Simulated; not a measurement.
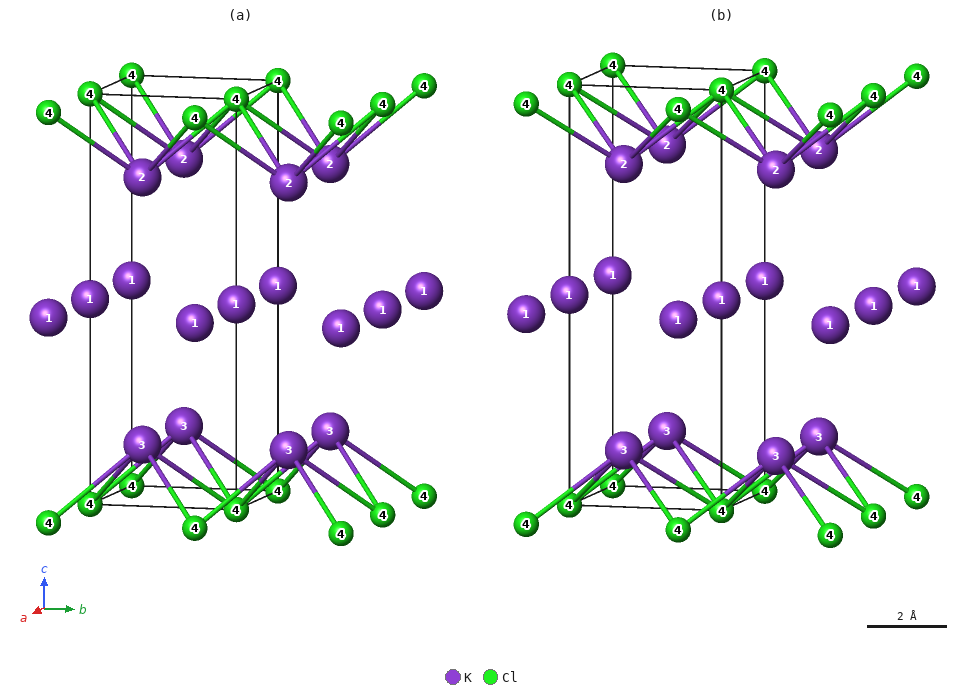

Left: a symmetric starting cell of K3Cl (made from another compound by putting K in place of Na). Right: the same structure after one change, at the same scale. A ball-and-stick model of the cell of the calculation, repeated 2 × 2 × 1 with one cell outlined, seen slightly off an axis.

Computed with an electronic-structure code, DFT PBE, scalar-relativistic, plane waves, PAW. Set-up: plane-wave cutoff 420 eV; k-point mesh 10 × 10 × 4; occupations gaussian; smearing width 0.1 eV; no spin polarisation.

> What was changed?

The cell is strained by +2.4 % along c and +3.9 % across it (volume +10.7 %) and the K atoms are displaced by 0.16 Å relative to the cell: K2 0.16 Å along +c. No relaxation follows. The starting cell wasn't computed here and needn't be at equilibrium, so the pressure needn't be due to the change alone.

> How do the computed properties respond?

The pressure is 0.9 GPa (not all of it need come from the change, since the unchanged cell can be under pressure at this level too). The principal stresses (compression positive) are 1.6 GPa along c and 0.6 GPa across it. The largest forces, 0.17 eV/Å, act on K2 and K3; on K2 it points along −c. The forces point straight back along the displacements (cosine −1.00). Among the bonded contacts that change: Cl–K 3.298 → 3.327 Å. The space group stays P4/mmm (No. 123).

The PBE single point behind this (4 atoms in its input) took 20 s of wall time on one thread (processor not recorded). Command: `dft run input.yaml --threads 1 --pin off --max-ram 1331MiB --backend cpu --events-out ev --progress --plain --runs-dir out`. The program was a development build.
